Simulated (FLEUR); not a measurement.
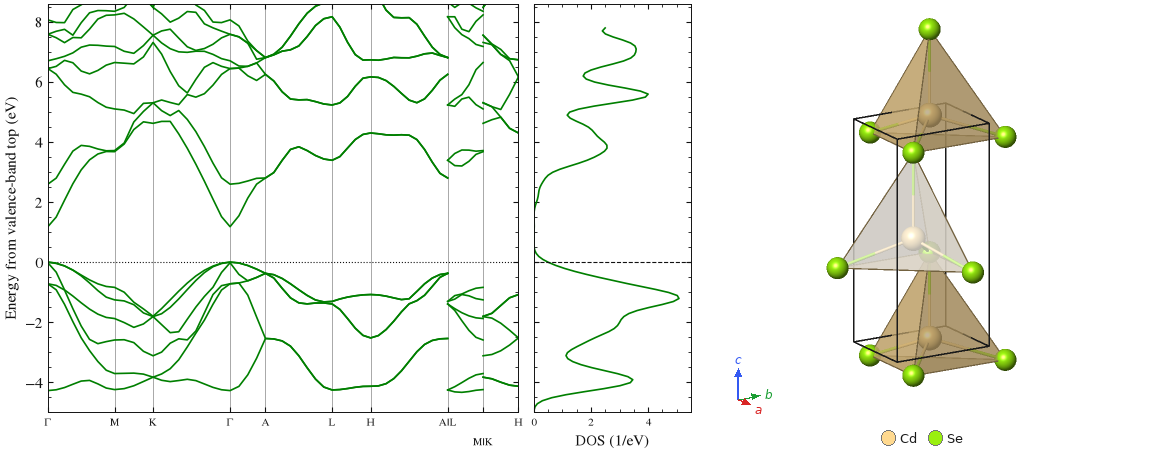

Describe the figure.

Band structure and density of states of wurtzite CdSe, space group P6_3mc, 4 atoms in the cell (a = 4.300 Å, c = 7.020 Å (hexagonal axes)), beside the structure. Computed with FLEUR MaX-R8.1 (later development tree): r2SCAN, all-electron, no spin polarisation, no spin-orbit coupling, 7×7×4 k mesh. Energies are counted from the top of the valence band. The DOS curve is built from the levels of the k mesh with Gaussians 0.55 eV wide, which also blur the band edges; ripples of that width can come from the mesh.

The material is gapped. The gap along this path is 1.18 eV and direct: both edges lie at Γ. Two bands meet at the valence-band top at Γ: it is doubly degenerate (spin aside). The next level lies only 0.02 eV lower. The top valence band spans 1.8 eV and the lowest conduction band 3.6 eV. The direct gaps are 4.70 eV at L, 6.42 eV at K and 1.18 eV at Γ.

The meta-GGA is that of a development version, with a GGA for the radial functions and cores and without core tails. Spin-orbit coupling is left out, which matters for Se. LDA, GGA and most meta-GGA functionals understate gaps.

The r2SCAN band structure behind this (4 atoms in its input) needed 11 min (wall time) on 4 MPI ranks of Intel Xeon at 2.5 GHz (Skylake/Cascade Lake). Command: `inpgen -f crystal.txt -profile fastHighL; mpirun -n 4 fleur_MPI -pe_per_kpt 1; mpirun -n 4 fleur_MPI -pe_per_kpt 1 (bands)`. The host was shared, so the time is rough.
